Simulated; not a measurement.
Ga₁₇SiN₁₈ (cell charge +1, with a compensating background) (cell with a defect)

```xyz
36
Lattice="4.8275 2.7872 5.2431 -4.8275 2.7872 5.2431 0.0000 -5.5744 5.2431" Properties=species:S:1:pos:R:3 pbc="T T T"
Si    0.0000   -1.8582    7.8600
Ga   -1.5923    0.9395    7.8699
Ga    3.2190   -1.8780    7.8700
Ga    1.6267    0.9385    2.6268
Ga    1.5923    0.9395    7.8699
Ga   -3.2190   -1.8780    7.8700
Ga    0.0000    3.7163    7.8652
Ga    0.0000   -1.8582    2.6182
Ga   -1.6267    0.9385    2.6268
Ga   -1.6143   -0.9261   10.4557
Ga    1.5918   -0.9391    5.2383
Ga    1.6143   -0.9261   10.4557
Ga    0.0000    1.8522    5.2126
Ga    0.0000    1.8646   10.4882
Ga    0.0000   -3.6961    5.2383
Ga    3.2240    1.8549    5.2450
Ga   -1.5918   -0.9391    5.2383
Ga   -3.2240    1.8549    5.2450
N     0.0000   -1.8581    9.6665
N    -1.6133    0.9357    9.8456
N     3.2261   -1.8578    9.8456
N     1.6128    0.9222    4.6025
N     1.6133    0.9357    9.8456
N    -3.2261   -1.8578    9.8456
N     0.0000    3.7163    9.8346
N     0.0000   -1.8581    4.5843
N    -1.6128    0.9222    4.6025
N    -1.4779   -1.0049    7.2716
N    -3.2171    1.8588    7.2189
N     1.4779   -1.0049    7.2716
N     0.0000   -3.5646    7.2716
N     0.0000    1.8687    7.1878
N     0.0000    1.8567   12.4620
N    -1.6000   -0.9343   12.4309
N     3.2171    1.8588    7.2189
N     1.6000   -0.9343   12.4309
```

All numbers below come from DFT PBE, scalar-relativistic, plane waves, PAW.

Q: Predict the valence pseudo-density and electron localisation function between the atoms.

A: Si–N (1.81 Å): the density is about 0.96 e/Å³ at the midpoint; the ELF peaks at about 0.90 between the atoms: a polar covalent bond.
Ga–N (1.97 Å): ρ is about 0.72 e/Å³ halfway; the ELF peaks at about 0.85 in the valence shell of N, 0.7 Å from its nucleus, and is about 0.50 at the midpoint.
Ga–N (2.04 Å): ρ is about 0.62 e/Å³ halfway; the ELF peaks at about 0.85 in the valence shell of N, 0.7 Å from its nucleus, and is about 0.45 at the midpoint.

Q: Does the calculation give a band gap?

A: It is gapped, with a Kohn–Sham gap of 3.1 eV at the computed k-points, an upper bound to the gap of this method.

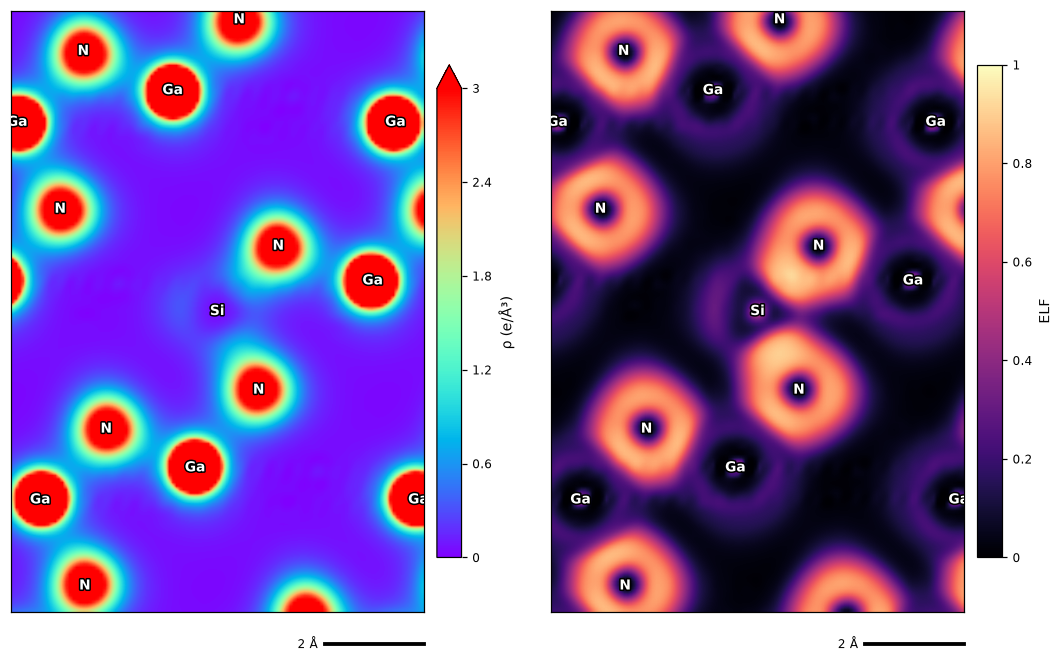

Computed valence pseudo-density and electron localisation function on the (011̄) plane of the calculation cell, in this order. 

The PBE relaxation behind this (36 atoms in its input) took 18 s of wall time on 8 threads of Arm Neoverse V1, with a peak memory of 1.2 GiB. The command was `dft run input.yaml --threads 8 --pin off --max-ram 16384MiB --backend cpu --events-out ev --progress --plain --runs-dir out`. The host was shared, so the time is rough. The program was a development build.
